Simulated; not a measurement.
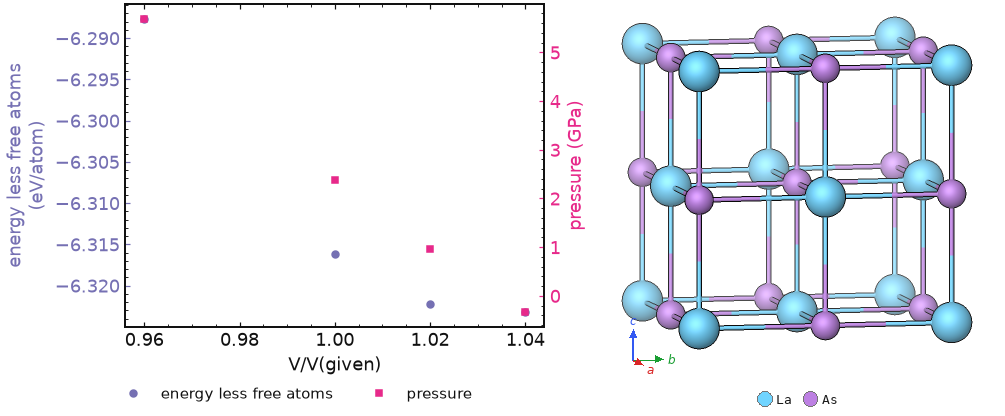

The picture above shows the energy less free atoms and pressure against V/V(given) for LaAs, space group Fm-3m (No. 225). The conventional cell is drawn beside the plot.

Structure:
```xyz
2
Lattice="0.0000 3.0625 3.0625 3.0625 0.0000 3.0625 3.0625 3.0625 0.0000" Properties=species:S:1:pos:R:3 pbc="T T T"
La    0.0000    0.0000    0.0000
As    3.0625    3.0625    3.0625
```

How it was computed, with an electronic-structure code: periodic Kohn-Sham DFT of a crystal at fixed atoms, scaled to the stated factor times the given cell; pressure positive in compression, energy less spherical unpolarised free atoms. Level: PBE.

```tsv
setting	value
method	all-electron LAPW
relativity	scalar
k mesh	12×12×12
occupations	Fermi–Dirac
smearing width	0.03 eV
basis error target	0.25 (meV/atom)
nucleus	Gaussian
```

V(given) is 28.72 Å³/atom.

The point at V/V(given) 0.98 is left out of the plot. What does the calculation give there?

| V/V(given) | energy less free atoms (eV/atom) | pressure (GPa) |
| --- | --- | --- |
| 0.98 | −6.3050 | 3.947 |

Caveats: no spin-orbit coupling on heavy atoms.

Time and hardware: 5 timed runs behind this (inputs of 2 atoms) took 14 to 29 s of wall time each (median 17 s), on one thread (processor not recorded). The program was a development build.
